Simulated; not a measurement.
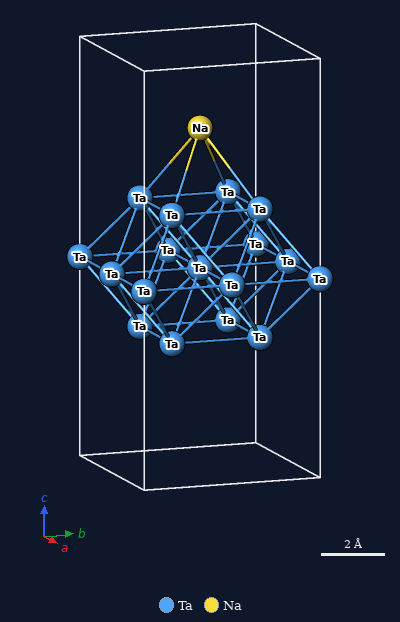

*The starting structure (ball-and-stick view of the cell of the calculation, with the vacuum cut short, seen slightly off an axis).*

## Run report: NaTa$_{12}$, geometry relaxation (part 1 of 3)

The run: geometry relaxation of NaTa$_{12}$ (slab, 13 atoms in the cell). Method and program: DFT PBE, scalar-relativistic, plane waves, PAW, PAW set soft_1, no spin polarisation.

The structure derives from an entry of the Crystallography Open Database. The input holds or restrains some coordinates.

**Output**
```
Engine: dft, aarch64-unknown-linux-gnu
Pseudopotentials: kind: paw
Pseudopotential: Ta, paw, valence charge 13, recommended cutoff 420 eV (normal), [file]
Pseudopotential: Na, paw, valence charge 9, recommended cutoff 420 eV (normal), [file]
Functional definition: PBE
  parameter kappa = 0.804
  parameter beta = 0.06672455060314922
  exchange = pbe_x(kappa = kappa, mu = beta*pi^2/3)
  correlation = pbe_c(beta = beta)
Crystal: 13 atoms, lattice volume = 701.803 Å³
Basis set: ecut = 420 eV, 13665 PW (Γ), exchange–correlation on 80×80×270 points (8 copies of the dense FFT grid, shifted against one another)
Bands: 99, of which v1, the nominal top of the filled ones, is band 83 counted from 1 (82 counted from 0)
Symmetry: 8 space group operations
Space group: P4mm (ITA 99), of the structure as read, at distance tolerance 8.9e-5 Å
k-points: 6 of 25
Non-local potential: Ta, projectors of the file, l = 0: 3, l = 1: 2, l = 2: 2, l = 3: 1
Non-local potential: Na, projectors of the file, l = 0: 3, l = 1: 2, l = 2: 1
PAW form: soft (Blöchl's): semilocal exchange-correlation on the pseudo side does not see the compensation charge
PAW one-centre angular grid: Ta, 590 points (default); XC on 64 Gauss nodes
PAW one-centre angular grid: Na, 110 points (default); XC on 64 Gauss nodes
Initial density: superposition of atomic densities (neutral atoms: chi_scale 0, normalization atom)
Initial wavefunctions: pseudopotential atomic-orbital guess
Functional: x = pbe(κ = 0.804, μ = 0.2195149727645171), c = pbe(β = 0.06672455060314922)
SCF iter   1: F=—  HF=-120681.453205 eV  |F-HF|=—  |Δ(HF+E_count)|=         —  Δρ=3.89e-2  dr2=1.00e2  ethr=3.10e-3  p=0.000 e·Å  D=1.75e-6 V/Å  ΔV_dip=-0.00 eV  dr2_dipole=8.65e-3  V_vac-E_F(+/−)=6.55/6.55 eV  ⟨swp⟩=11.5  Hψ=2865  notcnv=0
efield: sawtooth ramp at fractional position 0.8518 (placed from the atoms, in the widest stretch of the axis that holds none; the zero of the levels goes with the place), width 0.0400; the density the first Hamiltonian is built on has a dipole p = 0.000 e·Å; the dipole correction subtracts the counter field D = 1.75e-6 V/Å, which shifts the + side's vacuum level by -0.00 eV against the − side's; the planar-averaged density in the ramp window peaks in size at 5.4e-6 e/Å³
preconditioner: auto → LDOS  [metal: Δε(μ)=0.013 eV  Ē_g=3.678 eV  σ=0.100 eV  W_gap=0.07  n_scr=104 (ndim 8)  ℏωp=10.9 eV  f_vac=0.530  D(μ)=23.43/eV (n_scr^D=186)  β→1.0]
SCF iter   2: F=—  HF=-120672.552489 eV  |F-HF|=—  |Δ(HF+E_count)|=    8.90e0  Δρ=2.14e-2  dr2=1.01e1  ethr=3.10e-3  p=0.579 e·Å  D=1.49e-1 V/Å  ΔV_dip=-2.94 eV  dr2_dipole=3.95e-1  V_vac-E_F(+/−)=1.28/4.22 eV  ⟨swp⟩=7.5  Hψ=1642  notcnv=0  defer=31
SCF iter   3: F=—  HF=-120672.017247 eV  |F-HF|=—  |Δ(HF+E_count)|=   5.35e-1  Δρ=5.84e-3  dr2=6.87e-1  ethr=3.10e-3  p=0.417 e·Å  D=1.07e-1 V/Å  ΔV_dip=-2.11 eV  dr2_dipole=1.89e-4  V_vac-E_F(+/−)=2.74/4.85 eV  ⟨swp⟩=4.3  Hψ=1236  notcnv=0  defer=34
SCF iter   4: F=—  HF=-120671.930999 eV  |F-HF|=—  |Δ(HF+E_count)|=   8.62e-2  Δρ=1.78e-3  dr2=2.20e-2  ethr=4.17e-4  p=0.431 e·Å  D=1.11e-1 V/Å  ΔV_dip=-2.19 eV  dr2_dipole=8.00e-4  V_vac-E_F(+/−)=2.48/4.67 eV  ⟨swp⟩=2.3  Hψ=1004  notcnv=0  defer=35
SCF iter   5: F=—  HF=-120671.933066 eV  |F-HF|=—  |Δ(HF+E_count)|=   2.07e-3  Δρ=6.17e-4  dr2=3.34e-3  ethr=1.34e-5  p=0.431 e·Å  D=1.11e-1 V/Å  ΔV_dip=-2.19 eV  dr2_dipole=6.46e-4  V_vac-E_F(+/−)=2.43/4.62 eV  ⟨swp⟩=3.2  Hψ=1037  notcnv=0  defer=35
SCF iter   6: F=—  HF=-120671.933748 eV  |F-HF|=—  |Δ(HF+E_count)|=   6.82e-4  Δρ=1.78e-4  dr2=6.29e-4  ethr=2.03e-6  p=0.426 e·Å  D=1.10e-1 V/Å  ΔV_dip=-2.16 eV  dr2_dipole=8.69e-5  V_vac-E_F(+/−)=2.45/4.61 eV  ⟨swp⟩=2.7  Hψ=1041  notcnv=0  defer=35
SCF iter   7: F=—  HF=-120671.933832 eV  |F-HF|=—  |Δ(HF+E_count)|=   8.42e-5  Δρ=6.76e-5  dr2=6.15e-5  ethr=3.81e-7  p=0.422 e·Å  D=1.09e-1 V/Å  ΔV_dip=-2.14 eV  dr2_dipole=5.22e-6  V_vac-E_F(+/−)=2.46/4.61 eV  ⟨swp⟩=2.3  Hψ=789  notcnv=0  defer=35
SCF iter   8: F=-120671.933828 eV  HF=-120671.933829 eV  |F-HF|=1.71e-6  |Δ(HF+E_count)|=   2.66e-6  Δρ=2.72e-5  dr2=1.08e-5  ethr=9.47e-9  p=0.422 e·Å  D=1.09e-1 V/Å  ΔV_dip=-2.14 eV  dr2_dipole=7.17e-7  V_vac-E_F(+/−)=2.47/4.61 eV  ⟨swp⟩=43.2  Hψ=8026  notcnv=0
WARN: efield: at this solve's end the planar-averaged density reaches 1.70e-5 e/Å³ inside the ramp window [0.8010, 0.9426] (bound 1e-5 e/Å³); the window's nearer edge stands 5.13 Å from this solve's nearest atom along the axis. Its work functions, free energy, forces, stress, dipole, levels and responses can be off, and this figure does not tell by how much. A short vacuum, a low `basis.ecutwfc` or `basis.ecutrho_ratio` and negative occupations (`scf.occupations.method`) can put density there. See the manual's quickstart, § The vacuum guard
SCF 1 converged in 8 iterations: F = -120671.933828 eV  dr2 = 1.08e-5
  greatest PAW one-centre occupation: 0.999 electrons in one spin orbital (limit 2), on the Na atom at site 12 (counted from 0), in its partial waves of l = 0
relax step   1: F+E_penalty+E_count = -120671.93382756 eV  Δ(F+E_penalty+E_count) = +0.000e0 eV  max|allowed force component| = 5.487e-1 eV/Å  Δτ_max = 0.0000 Å  (8 SCF iters, dr2 threshold 1.56e-5 eV, accepted)
Initial density: handed on by an earlier stage of this run
Initial wavefunctions: those handed on with the density
iter 1 solved again at ethr=4.01e-4 eV; its pass at ethr=3.10e-3 eV (dr2=6.61e-1 eV) is discarded
SCF iter   1: F=—  HF=-120672.035065 eV  |F-HF|=—  |Δ(HF+E_count)|=         —  Δρ=4.32e-3  dr2=8.00e-1  ethr=4.01e-4  p=0.422 e·Å  D=1.09e-1 V/Å  ΔV_dip=-2.14 eV  dr2_dipole=1.41e-1  V_vac-E_F(+/−)=2.48/4.62 eV  ⟨swp⟩=1.5  Hψ=1846  notcnv=0  defer=26
efield: sawtooth ramp at fractional position 0.8518 (handed on by an earlier solve), width 0.0400; the density the first Hamiltonian is built on has a dipole p = 0.422 e·Å; the dipole correction subtracts the counter field D = 1.09e-1 V/Å, which shifts the + side's vacuum level by -2.14 eV against the − side's; the planar-averaged density in the ramp window peaks in size at 1.8e-5 e/Å³
eigensolver tolerance schedule calibrated: the retry pair's looser diagonalisation under-reported the residual by θ = 0.17 (0.20/decade); ethr = c·dr2/N_el runs at the constant in force after the calibration composes with the one it found (an armed cap, an earlier calibration), c = 2.6e-2
preconditioner: auto → LDOS  [metal: Δε(μ)=0.059 eV  Ē_g=3.113 eV  σ=0.100 eV  W_gap=0.32  n_scr=104 (ndim 8)  ℏωp=10.9 eV  f_vac=0.532  D(μ)=19.00/eV (n_scr^D=128)  β→1.0]
SCF iter   2: F=—  HF=-120671.991363 eV  |F-HF|=—  |Δ(HF+E_count)|=   4.37e-2  Δρ=1.39e-3  dr2=5.40e-2  ethr=1.27e-4  p=0.441 e·Å  D=1.14e-1 V/Å  ΔV_dip=-2.24 eV  dr2_dipole=1.69e-2  V_vac-E_F(+/−)=2.38/4.62 eV  ⟨swp⟩=2.0  Hψ=785  notcnv=0  defer=26
SCF iter   3: F=—  HF=-120671.993106 eV  |F-HF|=—  |Δ(HF+E_count)|=   1.74e-3  Δρ=7.73e-4  dr2=1.59e-2  ethr=8.58e-6  p=0.436 e·Å  D=1.12e-1 V/Å  ΔV_dip=-2.21 eV  dr2_dipole=2.41e-3  V_vac-E_F(+/−)=2.39/4.60 eV  ⟨swp⟩=3.0  Hψ=1161  notcnv=0  defer=26
SCF iter   4: F=—  HF=-120671.991000 eV  |F-HF|=—  |Δ(HF+E_count)|=   2.11e-3  Δρ=1.78e-4  dr2=3.48e-4  ethr=2.53e-6  p=0.434 e·Å  D=1.12e-1 V/Å  ΔV_dip=-2.20 eV  dr2_dipole=2.96e-5  V_vac-E_F(+/−)=2.39/4.60 eV  ⟨swp⟩=2.5  Hψ=1006  notcnv=0  defer=26
SCF iter   5: F=—  HF=-120671.991037 eV  |F-HF|=—  |Δ(HF+E_count)|=   3.74e-5  Δρ=5.96e-5  dr2=2.95e-5  ethr=5.53e-8  p=0.434 e·Å  D=1.12e-1 V/Å  ΔV_dip=-2.20 eV  dr2_dipole=5.98e-6  V_vac-E_F(+/−)=2.40/4.60 eV  ⟨swp⟩=3.0  Hψ=1175  notcnv=0  defer=26
SCF iter   6: F=-120671.991053 eV  HF=-120671.991054 eV  |F-HF|=4.56e-7  |Δ(HF+E_count)|=   1.62e-5  Δρ=1.89e-5  dr2=3.74e-6  ethr=2.99e-9  p=0.434 e·Å  D=1.12e-1 V/Å  ΔV_dip=-2.20 eV  dr2_dipole=1.49e-7  V_vac-E_F(+/−)=2.40/4.60 eV  ⟨swp⟩=47.2  Hψ=6511  notcnv=0
WARN: efield: at this solve's end the planar-averaged density reaches 1.76e-5 e/Å³ inside the ramp window [0.8010, 0.9426] (bound 1e-5 e/Å³); by the running means of the window's planes the mean density over a ramp is at most 1.76e-5 e/Å³, which is held to the bound (the quickstart, § The vacuum guard, A window that rings); the window's nearer edge stands 4.93 Å from this solve's nearest atom along the axis. Its work functions, free energy, forces, stress, dipole, levels and responses can be off, and this figure does not tell by how much. A short vacuum, a low `basis.ecutwfc` or `basis.ecutrho_ratio` and negative occupations (`scf.occupations.method`) can put density there. See the manual's quickstart, § The vacuum guard
SCF 2 converged in 6 iterations: F = -120671.991053 eV  dr2 = 3.74e-6
  Residual-converged pass: ⟨swp⟩=1.2  Hψ=619  notcnv=0  max |occ|·‖R‖ = 7.0e-9 eV (tolerance 1.0e-8 eV)  dr2=3.74e-6  dr2_onsite=1.61e-8  max |Δocc| = 1.4e-10
relax step   2: F+E_penalty+E_count = -120671.99105326 eV  Δ(F+E_penalty+E_count) = -5.723e-2 eV  max|allowed force component| = 2.945e-1 eV/Å  Δτ_max = 0.1961 Å  (6 SCF iters, dr2 threshold 1.88e-5 eV, accepted)
SCF iter   1: F=—  HF=-120672.037550 eV  |F-HF|=—  |Δ(HF+E_count)|=         —  Δρ=2.20e-3  dr2=3.49e-1  ethr=6.05e-4  p=0.434 e·Å  D=1.12e-1 V/Å  ΔV_dip=-2.20 eV  dr2_dipole=1.12e-1  V_vac-E_F(+/−)=2.38/4.58 eV  ⟨swp⟩=3.2  Hψ=992  notcnv=0  defer=34
efield: sawtooth ramp at fractional position 0.8518 (handed on by an earlier solve), width 0.0400; the density the first Hamiltonian is built on has a dipole p = 0.434 e·Å; the dipole correction subtracts the counter field D = 1.12e-1 V/Å, which shifts the + side's vacuum level by -2.20 eV against the − side's; the planar-averaged density in the ramp window peaks in size at 1.7e-5 e/Å³
preconditioner: auto → LDOS  [metal: Δε(μ)=0.074 eV  Ē_g=3.140 eV  σ=0.100 eV  W_gap=0.40  n_scr=104 (ndim 8)  ℏωp=10.9 eV  f_vac=0.531  D(μ)=18.80/eV (n_scr^D=128)  β→1.0]
SCF iter   2: F=—  HF=-120672.021562 eV  |F-HF|=—  |Δ(HF+E_count)|=   1.60e-2  Δρ=8.42e-4  dr2=2.45e-2  ethr=2.11e-4  p=0.461 e·Å  D=1.19e-1 V/Å  ΔV_dip=-2.34 eV  dr2_dipole=5.85e-3  V_vac-E_F(+/−)=2.25/4.59 eV  ⟨swp⟩=1.5  Hψ=687  notcnv=0  defer=33
SCF iter   3: F=—  HF=-120672.021784 eV  |F-HF|=—  |Δ(HF+E_count)|=   2.21e-4  Δρ=4.39e-4  dr2=4.70e-3  ethr=1.48e-5  p=0.464 e·Å  D=1.20e-1 V/Å  ΔV_dip=-2.35 eV  dr2_dipole=5.83e-4  V_vac-E_F(+/−)=2.25/4.60 eV  ⟨swp⟩=2.2  Hψ=946  notcnv=0  defer=33
SCF iter   4: F=—  HF=-120672.020994 eV  |F-HF|=—  |Δ(HF+E_count)|=   7.90e-4  Δρ=9.79e-5  dr2=9.24e-5  ethr=2.85e-6  p=0.466 e·Å  D=1.20e-1 V/Å  ΔV_dip=-2.36 eV  dr2_dipole=1.65e-8  V_vac-E_F(+/−)=2.24/4.60 eV  ⟨swp⟩=2.2  Hψ=921  notcnv=0  defer=33
SCF iter   5: F=—  HF=-120672.021005 eV  |F-HF|=—  |Δ(HF+E_count)|=   1.10e-5  Δρ=3.69e-5  dr2=1.19e-5  ethr=5.60e-8  p=0.465 e·Å  D=1.20e-1 V/Å  ΔV_dip=-2.36 eV  dr2_dipole=1.68e-6  V_vac-E_F(+/−)=2.24/4.60 eV  ⟨swp⟩=3.0  Hψ=1070  notcnv=0  defer=33
SCF iter   6: F=-120672.021011 eV  HF=-120672.021011 eV  |F-HF|=3.77e-7  |Δ(HF+E_count)|=   6.18e-6  Δρ=1.28e-5  dr2=1.60e-6  ethr=3.29e-9  p=0.466 e·Å  D=1.20e-1 V/Å  ΔV_dip=-2.36 eV  dr2_dipole=1.61e-7  V_vac-E_F(+/−)=2.24/4.60 eV  ⟨swp⟩=26.8  Hψ=6033  notcnv=0
WARN: efield: at this solve's end the planar-averaged density reaches 1.75e-5 e/Å³ inside the ramp window [0.8010, 0.9426] (bound 1e-5 e/Å³); the window's nearer edge stands 4.87 Å from this solve's nearest atom along the axis. Its work functions, free energy, forces, stress, dipole, levels and responses can be off, and this figure does not tell by how much. A short vacuum, a low `basis.ecutwfc` or `basis.ecutrho_ratio` and negative occupations (`scf.occupations.method`) can put density there. See the manual's quickstart, § The vacuum guard
SCF 3 converged in 6 iterations: F = -120672.021011 eV  dr2 = 1.60e-6
relax step   3: F+E_penalty+E_count = -120672.02101068 eV  Δ(F+E_penalty+E_count) = -2.996e-2 eV  max|allowed force component| = 5.139e-2 eV/Å  Δτ_max = 0.0605 Å  (6 SCF iters, dr2 threshold 5.42e-6 eV, accepted)
SCF iter   1: F=—  HF=-120672.022077 eV  |F-HF|=—  |Δ(HF+E_count)|=         —  Δρ=2.34e-4  dr2=2.10e-3  ethr=1.05e-4  p=0.466 e·Å  D=1.20e-1 V/Å  ΔV_dip=-2.36 eV  dr2_dipole=5.94e-4  V_vac-E_F(+/−)=2.24/4.60 eV  ⟨swp⟩=1.8  Hψ=841  notcnv=0  defer=16
efield: sawtooth ramp at fractional position 0.8518 (handed on by an earlier solve), width 0.0400; the density the first Hamiltonian is built on has a dipole p = 0.466 e·Å; the dipole correction subtracts the counter field D = 1.20e-1 V/Å, which shifts the + side's vacuum level by -2.36 eV against the − side's; the planar-averaged density in the ramp window peaks in size at 1.7e-5 e/Å³
preconditioner: auto → LDOS  [metal: Δε(μ)=0.061 eV  Ē_g=3.128 eV  σ=0.100 eV  W_gap=0.33  n_scr=104 (ndim 8)  ℏωp=10.9 eV  f_vac=0.530  D(μ)=19.22/eV (n_scr^D=128)  β→1.0]
SCF iter   2: F=—  HF=-120672.021882 eV  |F-HF|=—  |Δ(HF+E_count)|=   1.95e-4  Δρ=1.23e-4  dr2=1.95e-4  ethr=1.27e-6  p=0.470 e·Å  D=1.21e-1 V/Å  ΔV_dip=-2.38 eV  dr2_dipole=3.06e-5  V_vac-E_F(+/−)=2.22/4.60 eV  ⟨swp⟩=2.2  Hψ=862  notcnv=0  defer=16
SCF iter   3: F=—  HF=-120672.021956 eV  |F-HF|=—  |Δ(HF+E_count)|=   7.41e-5  Δρ=5.73e-5  dr2=8.67e-5  ethr=1.18e-7  p=0.470 e·Å  D=1.21e-1 V/Å  ΔV_dip=-2.38 eV  dr2_dipole=4.46e-6  V_vac-E_F(+/−)=2.22/4.60 eV  ⟨swp⟩=3.0  Hψ=1031  notcnv=0  defer=16
SCF iter   4: F=—  HF=-120672.021929 eV  |F-HF|=—  |Δ(HF+E_count)|=   2.70e-5  Δρ=1.57e-5  dr2=1.81e-6  ethr=5.26e-8  p=0.470 e·Å  D=1.21e-1 V/Å  ΔV_dip=-2.39 eV  dr2_dipole=7.11e-8  V_vac-E_F(+/−)=2.22/4.60 eV  ⟨swp⟩=2.0  Hψ=930  notcnv=0  defer=16
SCF iter   5: F=—  HF=-120672.021930 eV  |F-HF|=—  |Δ(HF+E_count)|=   9.76e-7  Δρ=4.93e-6  dr2=2.02e-7  ethr=1.10e-9  p=0.470 e·Å  D=1.21e-1 V/Å  ΔV_dip=-2.39 eV  dr2_dipole=7.79e-10  V_vac-E_F(+/−)=2.22/4.60 eV  ⟨swp⟩=3.0  Hψ=1001  notcnv=0  defer=16
SCF iter   6: F=-120672.021930 eV  HF=-120672.021930 eV  |F-HF|=1.43e-8  |Δ(HF+E_count)|=   1.20e-7  Δρ=1.56e-6  dr2=2.21e-8  ethr=6.06e-11  p=0.470 e·Å  D=1.21e-1 V/Å  ΔV_dip=-2.39 eV  dr2_dipole=9.25e-10  V_vac-E_F(+/−)=2.22/4.60 eV  ⟨swp⟩=21.8  Hψ=4813  notcnv=0
WARN: efield: at this solve's end the planar-averaged density reaches 1.73e-5 e/Å³ inside the ramp window [0.8010, 0.9426] (bound 1e-5 e/Å³); the window's nearer edge stands 4.85 Å from this solve's nearest atom along the axis. Its work functions, free energy, forces, stress, dipole, levels and responses can be off, and this figure does not tell by how much. A short vacuum, a low `basis.ecutwfc` or `basis.ecutrho_ratio` and negative occupations (`scf.occupations.method`) can put density there. See the manual's quickstart, § The vacuum guard
SCF 4 converged in 6 iterations: F = -120672.021930 eV  dr2 = 2.21e-8
relax step   4: F+E_penalty+E_count = -120672.02193032 eV  Δ(F+E_penalty+E_count) = -9.196e-4 eV  max|allowed force component| = 1.287e-2 eV/Å  Δτ_max = 0.0202 Å  (6 SCF iters, accepted)
```

Time and hardware: the PBE relaxation behind this (13 atoms in its input) took 94 s on 4 threads of Arm Neoverse N1, with a peak memory of 1.6 GiB. Command: `dft run input.yaml --threads 4 --pin off --max-ram 12288MiB --backend cpu --events-out ev --progress --plain --runs-dir out`. The host was shared, and the program was a development build.
